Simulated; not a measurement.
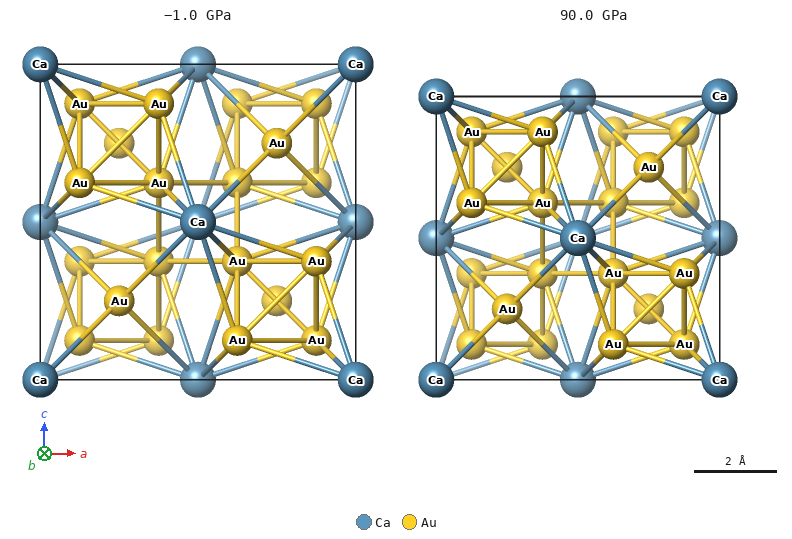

A crystal of CaAu5 (set up in F-43m), relaxed (cell and atoms) at several target pressures. The picture shows the first and the last member. The picture is a ball-and-stick view of the conventional cell (4 times the calculation's cell), seen along the b axis. Lengths and directions refer to the drawn axes.

Computed with an electronic-structure code: DFT PBEsol, scalar-relativistic, plane waves, PAW. Set-up: plane-wave cutoff 420 eV; k-point mesh 8 × 8 × 8 at −1.0 to 50.0, 10 × 10 × 10 at 90.0 GPa; occupations gaussian; smearing width 0.1 eV; no spin polarisation; cell and atoms relaxed; force threshold 0.008 eV/Å.

| pressure (GPa) | volume (Å³/atom) | a (Å) |
| --- | --- | --- |
| −1.0 | 19.324 | 7.740 |
| 0.0 | 19.172 | 7.720 |
| 1.0 | 19.014 | 7.699 |
| 4.0 | ? | ? |
| 12.0 | 17.719 | 7.520 |
| 25.0 | 16.681 | 7.370 |
| 50.0 | 15.343 | 7.168 |
| 90.0 | 13.999 | 6.952 |

### One row is withheld. What does the calculation give there?

Murnaghan's form V = V₀(1 + B′P/B₀)^(−1/B′), with V₀ = 19.172 Å³ from the row at zero pressure, fits the other rows with B₀ = 128 GPa and B′ = 4.60 (largest miss 0.015 Å³). At 4.0 GPa it gives 19.172 × (1 + 4.60 × 4.0/128)^(−1/4.60) = 18.620 Å³ per atom. The calculation gives 18.601 Å³/atom (a = 7.643 Å). The estimate is 0.019 Å³/atom too high. From the first member to the last: Au–Ca 3.352 → 3.010 Å, Au–Ca 3.210 → 2.882 Å, Au–Au 2.744 → 2.461 Å.

The whole series:

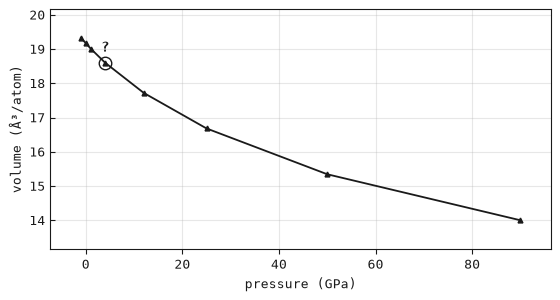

Whether another phase lies lower wasn't checked.

Time and hardware: 8 of the runs behind this (inputs of 6 atoms) took 75 s to 2.4 min of wall time each (median 85 s), on one thread of Arm Neoverse V1. Of these: PBEsol cell relaxation, 96 s. Launch command: `dft run input.yaml --threads 1 --pin off --max-ram 2560MiB --backend cpu --events-out ev --progress --plain --runs-dir out`. The hosts were shared, and the program was a development build.
